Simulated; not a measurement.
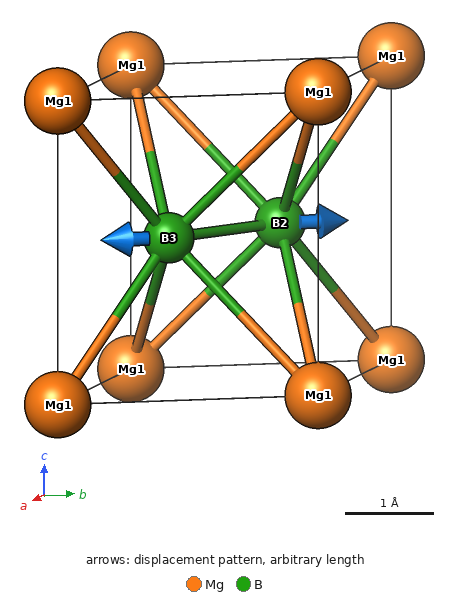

Normal modes of solid MgB$_{2}$, space group P6/mmm (No. 191), at the zone centre. The optical levels lie at 340 (×2), 408, 607 (×2), 691 cm⁻¹. One mode is drawn. The blue arrows give the relative displacements of the atoms. A ball-and-stick model of the cell of the calculation, seen slightly off an axis.

Computed with an electronic-structure code, DFT PBEsol, scalar-relativistic, plane waves, PAW. Set-up: plane-wave cutoff 420 eV; k-point mesh 15 × 15 × 12; occupations fermi dirac; smearing width 0.15 eV; no spin polarisation.

The frequencies depend somewhat on the k-mesh and the smearing.

Question: Which of these frequencies is the drawn mode's?

Answer: The level at 607 cm⁻¹. This is the E₂g mode (doubly degenerate; one member of the set is drawn), optical level 3 of 4, counted from below, Raman-active by symmetry. The Mg atoms stay at rest; atoms of one kind move against one another, with no net shift of their sublattice; it stretches short B–B bonds (1.77 Å).

The PBEsol phonon run behind this took 43 s (wall time) on one thread of Arm Neoverse V2, with a peak memory of 0.7 GiB. Command: `dft run input.yaml --threads 1 --pin off --max-ram 4096MiB --backend cpu --events-out ev --progress --plain --runs-dir out`. The host was shared with other jobs. The program was a development build.
